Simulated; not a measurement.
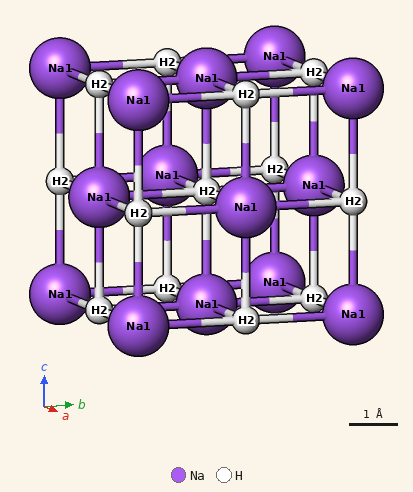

Fig. 1: The structure as given in the input (ball-and-stick view of the cell 4 times as large as that of the calculation, set on its symmetry axes, seen slightly off an axis; atoms are numbered from 1 in the order of the input). Near neighbours in the crystal (not all of them lie inside the picture): Na has 6 H at 2.40 Å; H has 6 Na at 2.40 Å.

## NaH: a changed input and its effect

System: NaH (2 atoms in the cell).
Method of run 1: DFT, r2SCAN, plane waves, PAW, no spin polarisation.

The structure derives from an entry of the Crystallography Open Database. The geometry comes from this level: r2SCAN. Text and figures count atoms from 1; the logs count them from 0 in places.

### Input, run 1
```yaml
crystal:
  lattice:
    - [0.0, 2.3975116441, 2.3975116441]
    - [2.3975116441, 0.0, 2.3975116441]
    - [2.3975116441, 2.3975116441, 0.0]
  atoms:
    - { symbol: Na, position: [0.0, 0.0, 0.0] }
    - { symbol: H, position: [0.5, 0.5, 0.5] }
kpoints:
  mp_grid: { grid: [10, 10, 10] }
  band_path:
    path:
      - [0.0, 0.0, 0.0]
      - [0.5, 0.0, 0.5]
      - [0.625, 0.25, 0.625]
      - [0.375, 0.375, 0.75]
      - [0.5, 0.5, 0.5]
      - [0.5, 0.25, 0.75]
    npoints: 1
hamiltonian:
  xc: r2scan
scf:
  occupations: { method: fixed }
  n_extra_bands: 4
output:
  forces: true
  stress: true
  eigenvalues: true
  write_density: true
  write_potential: true
  elf: true
  volumetric_format: npy
```

Launched with:
```bash
dft run input.yaml --threads 1 --pin off --max-ram 2304MiB --backend cpu --events-out ev --progress --plain --runs-dir out
```

Hardware: 1 thread of an x86-64 CPU, shared host.

### Output, shortened to warnings, some set-up lines, iterations and results (run 1)
```
Basis set: ecut = 500 eV, 725 PW (Γ), exchange–correlation on 100×100×100 points (64 copies of the dense FFT grid, shifted against one another)
Symmetry: 48 space group operations
k-points: 47 of 1000
Initial density: superposition of atomic densities (neutral atoms: chi_scale 0, normalization atom), corrected by the library's trained network
[...]
SCF iter   1: F=—  HF=-1505.136739 eV  |F-HF|=—  |Δ(HF+E_count)|=         —  Δρ=7.78e-3  dr2=7.86e-3  dr2_τ=8.51e-4  ethr=1.77e-3  ⟨swp⟩=4.3  Hψ=2376  notcnv=0  defer=82
SCF iter   2: F=—  HF=-1505.136042 eV  |F-HF|=—  |Δ(HF+E_count)|=   6.97e-4  Δρ=1.73e-3  dr2=6.10e-4  dr2_τ=1.87e-4  ethr=7.86e-5  ⟨swp⟩=2.0  Hψ=1136  notcnv=0  defer=84
SCF iter   3: F=—  HF=-1505.136262 eV  |F-HF|=—  |Δ(HF+E_count)|=   2.20e-4  Δρ=4.38e-4  dr2=2.28e-5  dr2_τ=5.42e-6  ethr=6.10e-6  ⟨swp⟩=3.0  Hψ=755  notcnv=0  defer=91
SCF iter   4: F=—  HF=-1505.136304 eV  |F-HF|=—  |Δ(HF+E_count)|=   4.18e-5  Δρ=1.32e-4  dr2=1.38e-6  dr2_τ=4.72e-7  ethr=2.28e-7  ⟨swp⟩=2.0  Hψ=750  notcnv=0  defer=57
SCF iter   5: F=-1505.136307 eV  HF=-1505.136307 eV  |F-HF|=5.27e-9  |Δ(HF+E_count)|=   3.52e-6  Δρ=7.90e-6  dr2=9.32e-9  dr2_τ=4.80e-10  ethr=1.38e-8  ⟨swp⟩=2.0  Hψ=658  …
SCF iter   6: F=-1505.136307 eV  HF=-1505.136307 eV  |F-HF|=8.30e-11  |Δ(HF+E_count)|=   3.11e-9  Δρ=6.35e-7  dr2=7.43e-11  dr2_τ=4.27e-12  ethr=9.32e-11  ⟨swp⟩=6.1  Hψ=2588  …
SCF 1 converged in 6 iterations: F = -1505.136307 eV  dr2 = 7.43e-11
NSCF: frozen V_eff on 6 k-points
SCF converged after 6 iterations
Free energy (F): -1505.136307 eV
Harris-Foulkes:  -1505.136307 eV  (|F-HF|=8.30e-11)
Internal energy: -1505.136307 eV  (E = F + TS)
E sigma→0 (E₀):  -1505.136307 eV
Fermi energy:    0.604121 eV
--- Per-component energies (eV) ---
  E_band       = -237.622469
  E_kinetic    = 134.463342
  E_local      = -1324.082951  (includes V_loc(G=0)·N_el)
  E_nonlocal   = 117.387673
  E_hartree    = 475.268683
  E_xc         = -46.015999
  E_vxc        = -67.850485  (∫ρ·V_xc dr)
  E_paw        = -268.168310  (= ΣΔE_a)
  E_vpaw       = -53.388990  (= ΣTr[D̂ρ^β])
  E_aug_tail   = -0.000435  (compensation charges beyond the density's cutoff)
  E_vtau       = 5.311888  (kinetic-family band-sum trace: ∫τ·v_τ [+ j·A + Jᵃ·Aᵃ] dr)
  E_ewald      = -593.962043
  E_core_change = -0.026267  (= ΣΔE_core)
  E_smearing   = -0.000000  (= −TS)
  E_closure    = 0.000000  (closes the sum)
  Σ components = -1505.136307   (vs F -1505.136307, Δ=0.00e0)
--- Forces (eV/Å), atoms counted from 1 ---
  atom   1  Na    -0.00000000     0.00000000    -0.00000000
  atom   2  H      0.00000000    -0.00000000    -0.00000000
  max |Σ_I F_I| component: 1.31e-30 eV/Å
--- Stress (GPa, compression-positive) ---
       -0.002041       0.000000       0.000000
       -0.000000      -0.002041       0.000000
        0.000000      -0.000000      -0.002041
  P = ⅓ Tr σ = -0.0020 GPa (-0.020 kbar)
```

For run 2 the input was changed thus:
```diff
+  host: atoms
-  mp_grid: { grid: [10, 10, 10] }
+  mp_grid: { grid: [6, 6, 6] }
-  xc: r2scan
+  xc:
+    exchange: pbe
+    correlation: pbe
+    exx: { coeff: inverse_dielectric }
```

How does run 2 compare with run 1?

The total energies belong to different methods, so their difference says nothing on which is more stable or more accurate. The gap on the mesh goes from 4.42 to 6.13 eV. The SCF takes 12 iterations against 6. The default cutoff goes from 500 to 420 eV with the change. The irreducible k-points go from 47 to 16. The plane waves at Γ go from 725 to 537.

### Output, shortened to warnings, some set-up lines, iterations and results (run 2)
```
Warning: output.stress: scf.convergence.dr2_threshold = 1e-7 eV (the SCF's general default) is looser than the 2e-10 eV advised for a printed stress (1e-10 eV for each atom of the cell: 2). What an SCF threshold leaves in a stress goes as its square root, and in the free energy as the threshold itself, and one threshold admits the most on a small cell: of the crystals measured, under no hybrid …
Warning: output.stress: scf.exx.energy_threshold = 1e-6 eV is looser than the 2e-8 eV advised for a stress under a hybrid functional (1e-8 eV for each atom of the cell: 2). Every SCF of the exchange loop can meet its threshold on dr2 while the loop round them stops early: no threshold on dr2 bounds what that leaves in the stress. Set scf.exx.energy_threshold to 2e-8 eV or tighter. The threshold …
Basis set: ecut = 420 eV, 537 PW (Γ), exchange–correlation on 48×48×48 points (8 copies of the dense FFT grid, shifted against one another)
Symmetry: 48 space group operations
k-points: 16 of 216
Initial density: superposition of atomic densities (neutral atoms: chi_scale 0, normalization atom), corrected by the library's trained network
[...]
SCF iter   1: F=—  HF=-1502.678952 eV  |F-HF|=—  |Δ(HF+E_count)|=         —  Δρ=6.86e-4  dr2=1.18e-4  ethr=1.77e-3  ⟨swp⟩=2.0  Hψ=1071  notcnv=0
SCF iter   2: F=-1502.679054 eV  HF=-1502.679021 eV  |F-HF|=3.29e-5  |Δ(HF+E_count)|=   6.99e-5  Δρ=2.50e-4  dr2=1.10e-5  ethr=1.10e-7  ⟨swp⟩=2.0  Hψ=780  notcnv=0
SCF 1 stopped early in 2 iterations: F = -1502.679054 eV  dr2 = 1.10e-5
SCF iter   1: F=—  HF=-1503.171058 eV  |F-HF|=—  |Δ(HF+E_count)|=         —  Δρ=6.70e-3  dr2=6.18e-3  ethr=1.10e-6  ⟨swp⟩=5.6  Hψ=708  notcnv=0
SCF iter   2: F=—  HF=-1503.166945 eV  |F-HF|=—  |Δ(HF+E_count)|=   4.11e-3  Δρ=1.26e-3  dr2=7.57e-4  ethr=1.10e-6  ⟨swp⟩=3.9  Hψ=530  notcnv=0
[... 5 lines ...]
SCF iter   1: F=—  HF=-1503.170120 eV  |F-HF|=—  |Δ(HF+E_count)|=         —  Δρ=1.05e-4  dr2=1.80e-6  ethr=8.02e-7  ⟨swp⟩=2.1  Hψ=353  notcnv=0
SCF iter   2: F=—  HF=-1503.170119 eV  |F-HF|=—  |Δ(HF+E_count)|=   8.96e-7  Δρ=9.99e-6  dr2=9.38e-8  ethr=1.58e-8  ⟨swp⟩=3.0  Hψ=494  notcnv=0
SCF iter   3: F=—  HF=-1503.170120 eV  |F-HF|=—  |Δ(HF+E_count)|=   3.53e-7  Δρ=1.40e-5  dr2=4.48e-8  ethr=8.82e-11  ⟨swp⟩=4.0  Hψ=547  notcnv=0
SCF iter   4: F=-1503.170120 eV  HF=-1503.170120 eV  |F-HF|=1.11e-9  |Δ(HF+E_count)|=   2.15e-8  Δρ=2.58e-6  dr2=3.03e-9  ethr=8.82e-11  ⟨swp⟩=3.0  Hψ=496  notcnv=0
SCF 3 converged in 4 iterations: F = -1503.170120 eV  dr2 = 3.03e-9
  Residual-converged pass: ⟨swp⟩=2.0  Hψ=239  notcnv=0  max |occ|·‖R‖ = 2.4e-6 eV (tolerance 2.4e-6 eV)  dr2=3.03e-9  dr2_onsite=9.58e-10  max |Δocc| = 0.0e0
hybrid outer 2: dexx = +3.665e-7 eV, tail = 1.59e-8 eV, Δε = 4.83e-3 eV (about 2.17e-4 eV left of the loop's levels)
the search or the solves at the SCF's close seem to have found levels that the self-consistency loop had missed (the run counts 1). By its estimate they hold under 1e-12 electrons; where the run keeps them, the occupations were computed again with them
NSCF: frozen V_eff on 6 k-points
hybrid SCF converged: 2 outer / 10 inner (+2 warm-up), last move |dexx| = 3.67e-7 eV, tail = 1.59e-8 eV
Stability not checked: this state was not tested for a lower state beside it, because the functional holds exact exchange (a hybrid, or Hartree-Fock), whose exchange loop this test does not read (fock_operator; see scf.lower_state_search)
Free energy (F): -1503.170120 eV
Frozen-core exchange: fock
Harris-Foulkes:  -1503.170120 eV  (|F-HF|=1.11e-9)
Internal energy: -1503.170120 eV  (E = F + TS)
E sigma→0 (E₀):  -1503.170120 eV
Fermi energy:    -0.561612 eV
--- Per-component energies (eV) ---
  E_band       = -268.126203
  E_kinetic    = 134.755835
  E_local      = -1323.775979  (includes V_loc(G=0)·N_el)
  E_nonlocal   = 116.749530
  E_hartree    = 475.366853
  E_xc         = -34.015258
  E_vxc        = -43.784851  (∫ρ·V_xc dr)
  E_exx        = -62.504569  (= α·E_x^exact, valence–valence)
  E_paw        = -215.741346  (= ΣΔE_a)
  E_vpaw       = 22.204645  (= ΣTr[D̂ρ^β])
  E_aug_tail   = -0.000950  (compensation charges beyond the density's cutoff)
  E_ewald      = -593.962043
  E_core_change = -0.042192  (= ΣΔE_core)
  E_smearing   = -0.000000  (= −TS)
  E_closure    = -0.000000  (closes the sum)
  Σ components = -1503.170120   (vs F -1503.170120, Δ=2.27e-13)
--- Forces (eV/Å), atoms counted from 1 ---
  atom   1  Na    -0.00000000     0.00000000     0.00000000
  atom   2  H      0.00000000    -0.00000000    -0.00000000
  max |Σ_I F_I| component: 4.93e-31 eV/Å
--- Stress (GPa, compression-positive) ---
        0.076023       0.000000       0.000000
        0.000000       0.076023       0.000000
        0.000000       0.000000       0.076023
  P = ⅓ Tr σ = 0.0760 GPa (0.760 kbar)
```

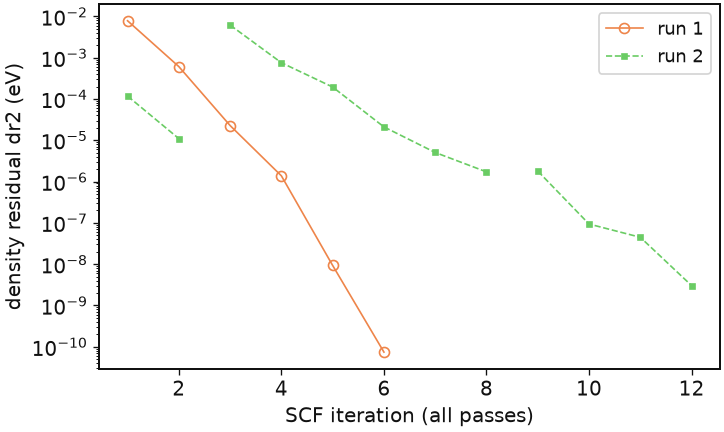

Fig. 2: Convergence of the two runs: density residual dr2 against the SCF iteration. A break in a curve parts two SCF passes. Run 1 takes 6 iterations in all, and run 2 takes 12.

### The two runs side by side

| quantity | run 1 | run 2 |
| --- | --- | --- |
| outcome | converged | converged |
| free energy per atom (eV) | −752.5682 | −751.5851 |
| gap on the mesh (eV) | 4.42 | 6.13 |
| pressure (GPa) | 0.00 | 0.08 |
| largest force (eV/Å) | 0.000 | 0.000 |
| SCF iterations | 6 | 12 |
| irreducible k-points | 47 | 16 |
| plane waves at Γ | 725 | 537 |
| wall time (shared host) | 1.3 s | 14 s |

For run 2: Warnings: the exchange loop's threshold is looser than advised for the stress; the SCF threshold is looser than advised for the printed stress.
